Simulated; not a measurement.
CoMo$_{8}$S$_{16}$ (slab)

The calculation's input:

```
crystal:
  lattice:
    - [6.2669154309, 0.0, 0.0]
    - [-3.1334577154, 5.4273079665, 0.0]
    - [0.0, 0.0, 28.1646874866]
  atoms:
    - { symbol: S, position: [0.5, 0.5, 0.3017963542] }
    - { symbol: S, position: [0.5, 0.0, 0.3017963542] }
    - { symbol: S, position: [0.0, 0.5, 0.3017963542] }
    - { symbol: S, position: [0.0, 0.0, 0.3017963542] }
    - { symbol: Mo, position: [0.3333333333, 0.1666666667, 0.3587077997] }
    - { symbol: Mo, position: [0.3333333333, 0.6666666667, 0.3587077997] }
    - { symbol: Mo, position: [0.8333333333, 0.1666666667, 0.3587077997] }
    - { symbol: Mo, position: [0.8333333333, 0.6666666667, 0.3587077997] }
    - { symbol: S, position: [0.6666666667, 0.3333333333, 0.4156192453] }
    - { symbol: S, position: [0.6666666667, 0.8333333333, 0.4156192453] }
    - { symbol: S, position: [0.1666666667, 0.3333333333, 0.4156192453] }
    - { symbol: S, position: [0.1666666667, 0.8333333333, 0.4156192453] }
    - { symbol: S, position: [0.8333333333, 0.6666666667, 0.5121065657] }
    - { symbol: S, position: [0.8333333333, 0.1666666667, 0.5121065657] }
    - { symbol: S, position: [0.3333333333, 0.6666666667, 0.5121065657] }
    - { symbol: S, position: [0.3333333333, 0.1666666667, 0.5121065657] }
    - { symbol: Mo, position: [0.6666666667, 0.3333333333, 0.5691821732] }
    - { symbol: Mo, position: [0.6666666667, 0.8333333333, 0.5691821732] }
    - { symbol: Mo, position: [0.1666666667, 0.3333333333, 0.5691821732] }
    - { symbol: Mo, position: [0.1666666667, 0.8333333333, 0.5691821732] }
    - { symbol: S, position: [0.0, 0.5, 0.6262091945] }
    - { symbol: S, position: [0.0, 0.0, 0.6262091945] }
    - { symbol: S, position: [0.5, 0.5, 0.6262091945] }
    - { symbol: S, position: [0.5, 0.0, 0.6262091945] }
    - { symbol: Co, position: [0.3333333333, 0.6666666667, 0.6773370475], spin: 3.0 }
basis:
  ecutwfc: 420
kpoints:
  mp_grid: { grid: [6, 6, 1] }
hamiltonian:
  xc: pbe
  dispersion: d3bj
scf:
  occupations: { method: gaussian, width: 0.1 }
output:
  forces: true
  eigenvalues: true
  populations: true
  write_density: true
  write_potential: true
  elf: true
  volumetric_format: npy
magnetization:
  spin_polarized: true
relax:
  adjacent_minimum: "off"
  f_tol: 0.03
  max_steps: 70
  constraints: [{ sites: [0, 1, 2, 3, 4, 5, 6, 7, 8, 9, 10, 11] }]
efield:
  axis: 3
  dipole_correction: true
  ramp_width: 0.04
```

Launched as:

```sh
dft run input.yaml --threads 4 --pin off --max-ram 10240MiB --backend cpu --events-out ev --progress --plain --runs-dir out
```

The fields are those of the run's last geometry, not of the input's.

The SCF solution may not be the lowest one; the program warned that a starting moment wasn't kept; spin-polarised.

Method: DFT PBE+D3(BJ), scalar-relativistic, plane waves, PAW.

In a PAW calculation such maps are meaningful between the atoms, not at the nuclei.

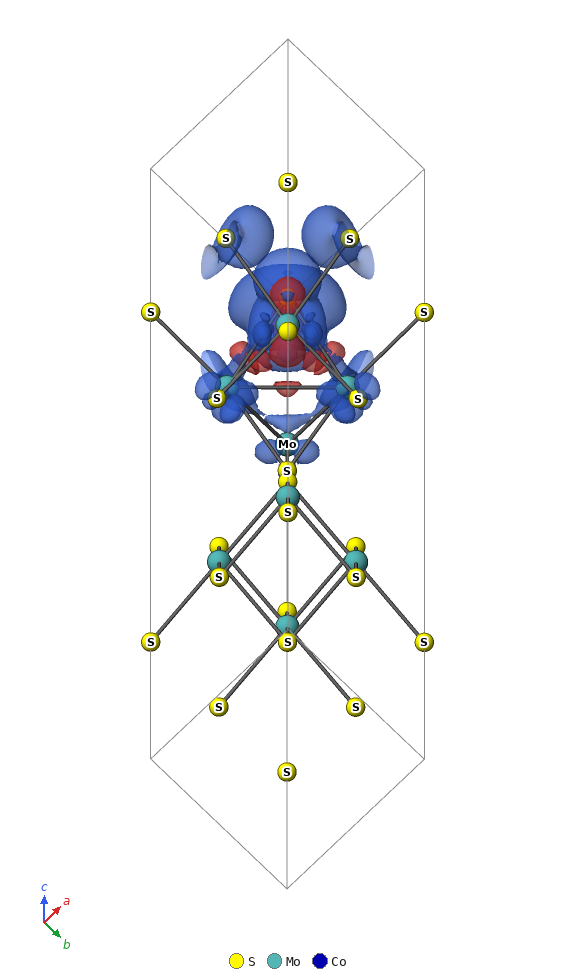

Figure 1. Isosurfaces of the magnetisation density (up minus down) at +0.004 (blue) and −0.004 e/Å³ (red), seen at an oblique angle. Sticks mark near contacts.

Where is the spin, and how is it ordered?

Answer. The spin density sits on Co: +0.4 μB in one cell of 25 atoms: a single local moment. The cell of the calculation (25 atoms) carries 0.6 μB of net spin moment.

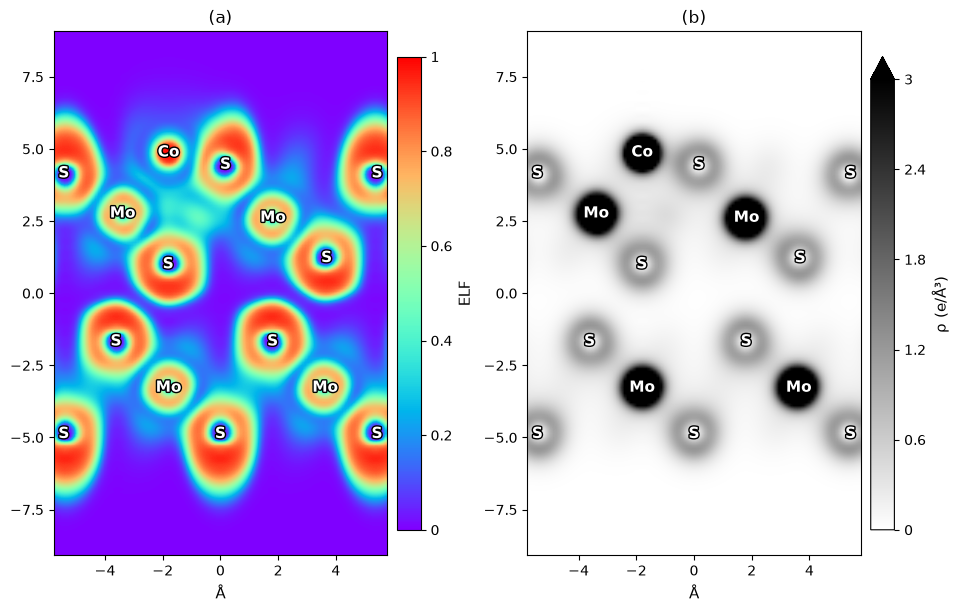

Figure 2. (a) electron localisation function; (b) valence electron density on the (110) plane of the calculation cell, a cut from vacuum to vacuum.

What does the map show?

Answer. The section cuts through S, Mo and Co sites. Co–S (2.03 Å): ρ at the midpoint is about 0.92 e/Å³; the ELF peaks at about 0.80 in the valence shell of S, 0.7 Å from its nucleus, and is about 0.45 at the midpoint. Mo–S (2.33 Å): the density is about 0.67 e/Å³ at the midpoint; the ELF peaks at about 0.85 in the valence shell of S, 0.8 Å from its nucleus, and is about 0.40 at the midpoint. Mo–S (2.37 Å): the density is about 0.61 e/Å³ at the midpoint; the ELF peaks at about 0.80 in the valence shell of S, 0.8 Å from its nucleus, and is about 0.35 at the midpoint. Mo–S (2.42 Å): the density is about 0.56 e/Å³ at the midpoint; the ELF peaks at about 0.85 in the valence shell of S, 0.8 Å from its nucleus, and is about 0.40 at the midpoint. Mo–S (2.46 Å): ρ is about 0.54 e/Å³ halfway; the ELF peaks at about 0.85 in the valence shell of S, 0.8 Å from its nucleus, and is about 0.45 at the midpoint. The density dies away to nearly zero in the vacuum. The features right at Mo and Co lie inside the PAW spheres, where the map follows smoothed inner orbitals and isn't to be read closely.

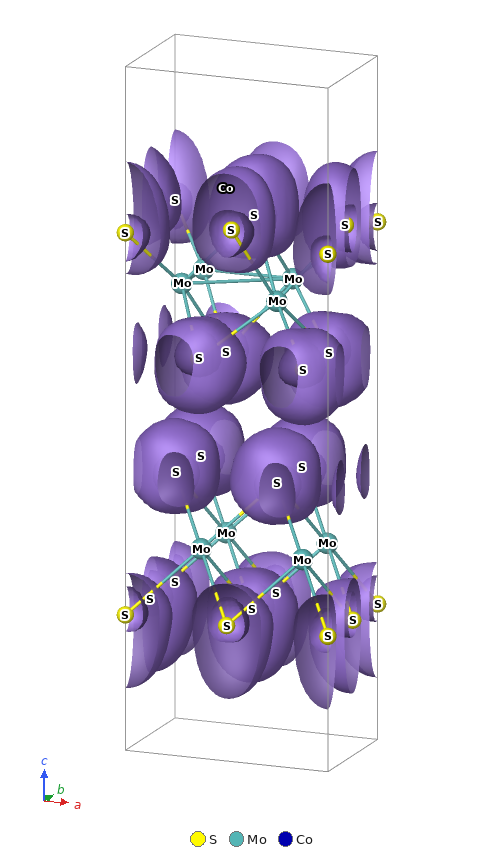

Figure 3. Isosurface of the ELF at 0.7 (purple), seen slightly off an axis. Core shells and regions of very low density are left out. Sticks mark near contacts.

What do the ELF domains correspond to?

Answer. The ELF exceeds this value in 16 regions wrapped around S (the valence shell of each), counted in one cell of 25 atoms. Counts are for one cell; the picture repeats the cell along the surface.

Timing: the PBE+D3(BJ) relaxation behind this (25 atoms in its input) took 26 min on 4 threads of Arm Neoverse V1, with a peak memory of 3.5 GiB. The host was shared, so the time is rough. The program was a development build.
